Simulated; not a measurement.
Zr16BO32 (cell charge +3, with a compensating background) (cell with a defect)

Zr16BO32 (cell charge +3, with a compensating background) (cell with a defect), 49 atoms, a = 8.98 Å, b = 8.98 Å, c = 8.98 Å, α = 107.28°, β = 110.35°, γ = 110.81°.

All numbers below come from DFT PBE, scalar-relativistic, plane waves, PAW.

The density is the valence pseudo-density of a PAW calculation; it isn't the true density close to the nuclei.

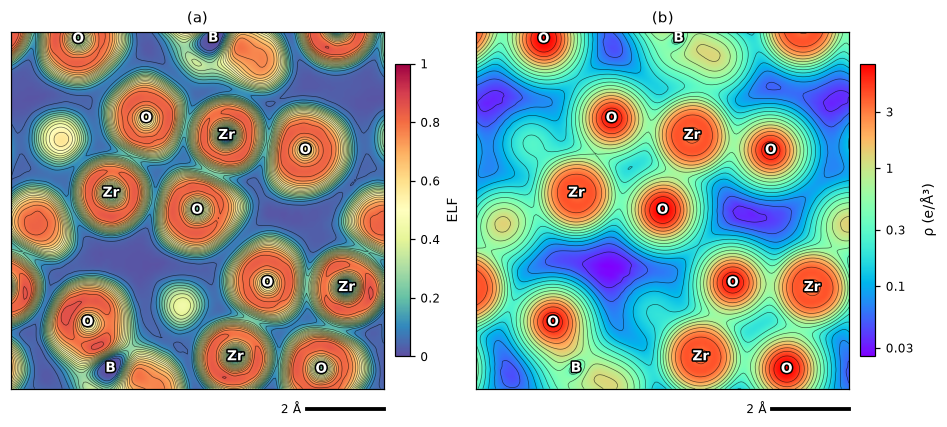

Figure 1. (a) ELF; (b) valence electron density on the (011̄) plane of the calculation cell.

Describe what can be read from this map.

- The plane passes through Zr, O and B nuclei.
- Atoms just off the plane (O, 0.7 Å away) can leave unmarked features too.
- B–O (1.37 Å): the density is about 2.1 e/Å³ at the midpoint; the ELF peaks at about 0.85 between the atoms (a short, strongly polar bond).
- Zr–O (2.08 Å): ρ is about 0.72 e/Å³ halfway; the ELF peaks at about 0.85 in the valence shell of O, 0.6 Å from its nucleus, and drops to about 0.25 between the two atoms; no localised pair shows between them.
- Zr–O (2.09 Å): the density is about 0.68 e/Å³ at the midpoint; the ELF peaks at about 0.85 in the valence shell of O, 0.6 Å from its nucleus, and drops to about 0.20 between the two atoms: no shared electron pair shows on this line.
- Zr–O (2.15 Å): the density is about 0.6 e/Å³ at the midpoint; the ELF peaks at about 0.85 in the valence shell of O, 0.6 Å from its nucleus, and drops to about 0.20 between the two atoms (no localised pair shows between them).
- Zr–O (2.22 Å): ρ at the midpoint is about 0.5 e/Å³; the ELF peaks at about 0.85 in the valence shell of O, 0.6 Å from its nucleus, and drops to about 0.20 between the two atoms; no localised pair shows between them.
- Between the atoms the lowest density in this plane is 0.03 e/Å³.
- The features right at Zr lie inside the PAW spheres, where the map follows smoothed inner orbitals and isn't to be read closely.

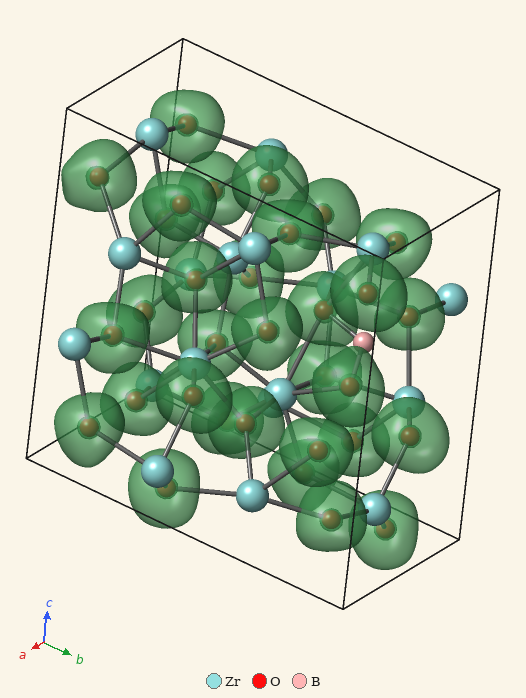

Figure 2. Isosurface of the ELF at 0.6 (green), seen slightly off an axis. Core shells and regions of very low density are left out. Sticks mark near contacts.

What do the ELF domains correspond to?

The ELF exceeds this value in three regions on O in which the atom's valence shell and bonds are merged and 29 regions wrapped around O (the valence shell of each), counted in one cell of 49 atoms. Regions shared between cells count once. Profiles from the grid: Zr–O (1.98 Å): the ELF peaks at about 0.80 in the valence shell of O, 0.6 Å from its nucleus, and drops to about 0.30 between the two atoms; no shared electron pair shows on this line.

Does the calculation give a band gap?

It is gapped, with a Kohn–Sham gap of 3.9 eV at the computed k-points, an upper bound to the gap of this method.

Run time: the PBE relaxation behind this (49 atoms in its input) took 3 min of wall time on 4 threads of Arm Neoverse V2, with a peak memory of 2.7 GiB. The command was `dft run input.yaml --threads 4 --pin off --max-ram 10240MiB --backend cpu --events-out ev --progress --plain --runs-dir out`. The host was shared with other jobs. The program was a development build.
